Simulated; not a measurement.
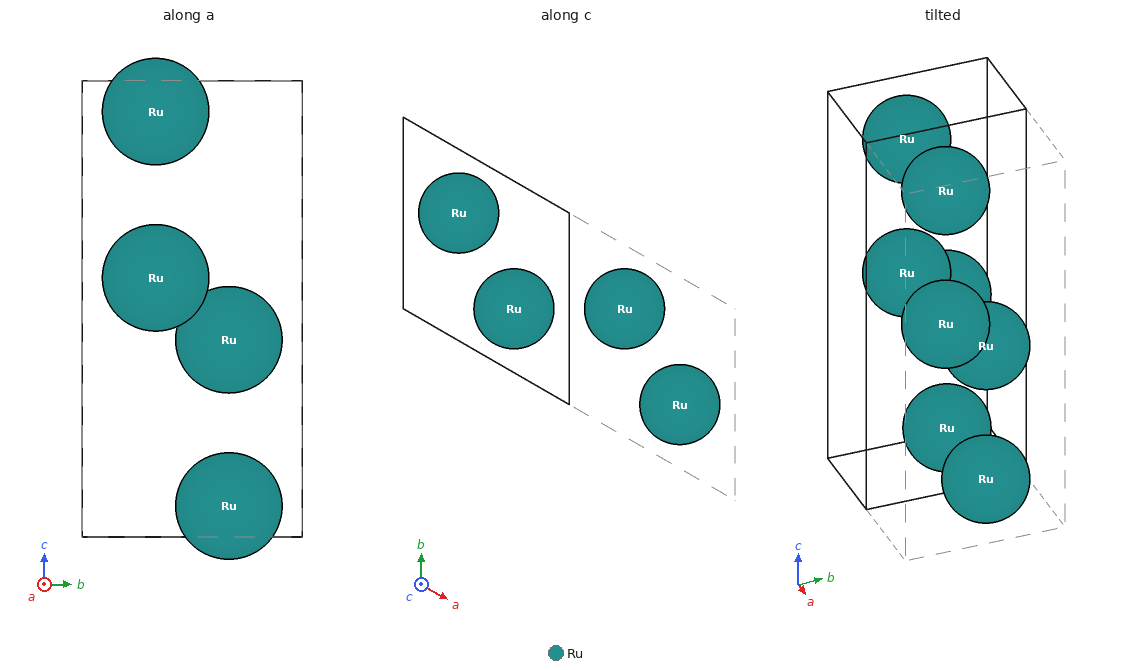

Structure drawing (spheres-only), viewed along the a axis, along the c axis and slightly off an axis. The structure is repeated 2×1×1 times; solid lines mark one conventional unit cell. Cell: a = 3.703 Å, b = 3.703 Å, c = 6.661 Å, α = 90.00°, β = 90.00°, γ = 120.00°.

Describe the crystal.

- The element is ruthenium.
- It is primitive hexagonal, space group P6_3/mmc (No. 194).
- The cell holds four atoms.
- The coordination shell of Ru holds four Ru in a tetrahedral arrangement at about 2.3 to 2.4 Å.

Origin of the cell: a structure listed in the Materials Project, with elements exchanged, so it need not be a known form of the compound. The geometry was optimised with DFT r2SCAN, scalar-relativistic, plane waves, PAW.

The r2SCAN cell relaxation behind this (4 atoms in its input) took 49 s of wall time on one thread of AMD EPYC 9R45 (Zen 5), with a peak memory of 0.73 GiB. The host was shared, so the time is rough. The program was a development build.
